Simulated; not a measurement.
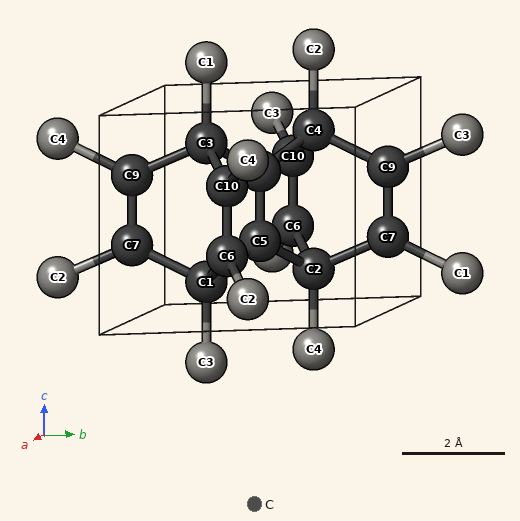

Fig. 1: The structure as given in the input (ball-and-stick view of the cell of the calculation, seen slightly off an axis; neighbours outside the cell are drawn fainter; atoms are numbered from 1 in the order of the input). Near neighbours in the crystal (not all of them lie inside the picture): C has 4 C at 1.60 to 1.65 Å; C has 3 C at 1.38 to 1.65 Å.

## Mending a single-point calculation on C

System: C (P6/mmm, 10 atoms in the cell).
Method of run 1: DFT, PBE, plane waves, PAW.

The structure derives from an entry of the Crystallography Open Database. Text and figures count atoms from 1; the logs count them from 0 in places.

**The input, run 1**
```yaml
crystal:
  lattice:
    - [5.2241437313, 0.0, 0.0]
    - [-2.6120718657, 4.5242411843, 0.0]
    - [0.0, 0.0, 4.3393809795]
  atoms:
    - { symbol: C, position: [0.6666666667, 0.3333333333, 0.1839325] }
    - { symbol: C, position: [0.3333333333, 0.6666666667, 0.1839325] }
    - { symbol: C, position: [0.6666666667, 0.3333333333, 0.8160675] }
    - { symbol: C, position: [0.3333333333, 0.6666666667, 0.8160675] }
    - { symbol: C, position: [0.5, 0.5, 0.3404600926] }
    - { symbol: C, position: [0.0, 0.5, 0.3404600926] }
    - { symbol: C, position: [0.5, 0.0, 0.3404600926] }
    - { symbol: C, position: [0.5, 0.5, 0.6595399074] }
    - { symbol: C, position: [0.5, 0.0, 0.6595399074] }
    - { symbol: C, position: [0.0, 0.5, 0.6595399074] }
basis:
  ecutwfc: "20 eV"
kpoints:
  mp_grid: { grid: [12, 12, 10] }
hamiltonian:
  xc: pbe
scf:
  occupations: { method: gaussian, width: 0.15 }
  max_iter: 80
output:
  forces: true
  eigenvalues: true
  stress: true
```

Command:
```bash
dft run input.yaml --threads 2 --pin off --max-ram 5120MiB --backend cpu --events-out ev --progress --plain --runs-dir out
```

Hardware: 2 threads of Intel Xeon @ 2.50GHz (Skylake/Cascade Lake), 64 GiB of memory available, shared host.

**Output (run 1)**
```
Error: inconsistent input (basis.ecutwfc, kpoints): the smallest per-k basis holds n_pw = 15 plane waves (k-point 3, counted from 0 among those solved) but the deck needs at least 21 band(s) per channel, and no run solves more bands than the smallest per-k basis has plane waves; raise basis.ecutwfc until the smallest per-k basis, which caps the automatic band count, holds at least 21 plane waves
```

**What went wrong, and how is the input to be mended?**

A setting was made wrong on purpose: a cutoff far too low (`basis.ecutwfc`). The plane-wave basis is far from complete, so energies, forces and above all the stress are wrong. The program refused the input: “inconsistent input (basis.ecutwfc, kpoints): the smallest per-k basis holds n_pw = 15 plane waves (k-point 3, counted from 0 among those solved) but the deck needs at least 21 band(s) per channel, and no run solves more bands than the smallest per-k basis has plane waves …”

A run of the same system that converges differs from this input as follows (lines with − go, lines with + come):
```diff
-  ecutwfc: "20 eV"
+  ecutwfc: 420
-  max_iter: 80
```

**Output, shortened to warnings, some set-up lines, iterations and results (run 2)**
```
Basis set: ecut = 420 eV, 2001 PW (Γ), exchange–correlation on 72×72×60 points (8 copies of the dense FFT grid, shifted against one another)
Symmetry: 24 space group operations
k-points: 114 of 1440
Initial density: superposition of atomic densities (neutral atoms: chi_scale 0, normalization atom), corrected by the library's trained network
[...]
SCF iter   1: F=—  HF=-2501.617831 eV  |F-HF|=—  |Δ(HF+E_count)|=         —  Δρ=1.49e-2  dr2=3.68e-1  ethr=1.77e-3  ⟨swp⟩=5.7  Hψ=15417  notcnv=0  defer=30
SCF iter   2: F=—  HF=-2501.524808 eV  |F-HF|=—  |Δ(HF+E_count)|=   9.30e-2  Δρ=6.73e-3  dr2=4.43e-2  ethr=9.19e-4  ⟨swp⟩=2.0  Hψ=5659  notcnv=0  defer=394
SCF iter   3: F=—  HF=-2501.516480 eV  |F-HF|=—  |Δ(HF+E_count)|=   8.33e-3  Δρ=2.53e-3  dr2=7.10e-3  ethr=1.11e-4  ⟨swp⟩=2.7  Hψ=4822  notcnv=0  defer=296
SCF iter   4: F=—  HF=-2501.516077 eV  |F-HF|=—  |Δ(HF+E_count)|=   4.03e-4  Δρ=4.94e-4  dr2=6.34e-4  ethr=1.78e-5  ⟨swp⟩=2.7  Hψ=4768  notcnv=0  defer=296
SCF iter   5: F=—  HF=-2501.516211 eV  |F-HF|=—  |Δ(HF+E_count)|=   1.34e-4  Δρ=1.56e-4  dr2=4.21e-5  ethr=1.58e-6  ⟨swp⟩=2.8  Hψ=5012  notcnv=0  defer=296
SCF iter   6: F=—  HF=-2501.516149 eV  |F-HF|=—  |Δ(HF+E_count)|=   6.17e-5  Δρ=2.46e-5  dr2=6.61e-7  ethr=1.05e-7  ⟨swp⟩=2.2  Hψ=4912  notcnv=0  defer=314
SCF iter   7: F=-2501.516149 eV  HF=-2501.516149 eV  |F-HF|=2.21e-8  |Δ(HF+E_count)|=   5.18e-7  Δρ=3.09e-6  dr2=1.04e-8  ethr=2.50e-10  ⟨swp⟩=10.8  Hψ=17314  notcnv=0
SCF 1 converged in 7 iterations: F = -2501.516149 eV  dr2 = 1.04e-8
SCF converged after 7 iterations
Free energy (F): -2501.516149 eV
Harris-Foulkes:  -2501.516149 eV  (|F-HF|=2.21e-8)
Internal energy: -2501.516053 eV  (E = F + TS)
E sigma→0 (E₀):  -2501.516101 eV
Entropy (-TS):   -0.000096 eV (-0.010 meV/atom)
Fermi energy:    5.745652 eV
--- Per-component energies (eV) ---
  E_band       = -105.963979
  E_kinetic    = 857.729314
  E_local      = -1710.403527  (includes V_loc(G=0)·N_el)
  E_nonlocal   = 261.000399
  E_hartree    = 561.726081
  E_xc         = -466.341095
  E_vxc        = -576.759981  (∫ρ·V_xc dr)
  E_paw        = -987.685067  (= ΣΔE_a)
  E_vpaw       = -60.981939  (= ΣTr[D̂ρ^β])
  E_aug_tail   = 0.000080  (compensation charges beyond the density's cutoff)
  E_ewald      = -1017.542237
  E_smearing   = -0.000096  (= −TS)
  E_closure    = -0.000000  (closes the sum)
  Σ components = -2501.516149   (vs F -2501.516149, Δ=0.00e0)
--- Forces (eV/Å), atoms counted from 1 ---
  atom   1  C      0.00000000     0.00000000     0.45380339
  atom   2  C     -0.00000000    -0.00000000     0.45380339
  atom   3  C      0.00000000     0.00000000    -0.45380339
  atom   4  C     -0.00000000    -0.00000000    -0.45380339
  atom   5  C     -0.00000000     0.00000000     1.43331289
  atom   6  C      0.00000000    -0.00000000     1.43331289
  atom   7  C     -0.00000000     0.00000000     1.43331289
  atom   8  C      0.00000000    -0.00000000    -1.43331289
  atom   9  C      0.00000000     0.00000000    -1.43331289
  atom  10  C      0.00000000    -0.00000000    -1.43331289
  max |Σ_I F_I| component: 2.22e-16 eV/Å
--- Stress (GPa, compression-positive) ---
      -33.881287      -0.000000       0.000000
       -0.000000     -33.881287       0.000000
        0.000000       0.000000     -35.352961
  P = ⅓ Tr σ = -34.3718 GPa (-343.718 kbar)
```

**The two runs side by side**

| quantity | run 1 | run 2 |
| --- | --- | --- |
| outcome | refused | converged |
| free energy per atom (eV) | – | −250.1516 |
| gap on the mesh (eV) | – | 0.43 |
| pressure (GPa) | – | −34.37 |
| volume per atom (Å³) | – | 10.26 |
| largest force (eV/Å) | – | 1.433 |
| SCF iterations | – | 7 |
| irreducible k-points | – | 114 |
| plane waves at Γ | – | 2001 |

Notes on run 2: The cell is under a tension of 34 GPa at this level, so it is not at its volume of zero pressure.
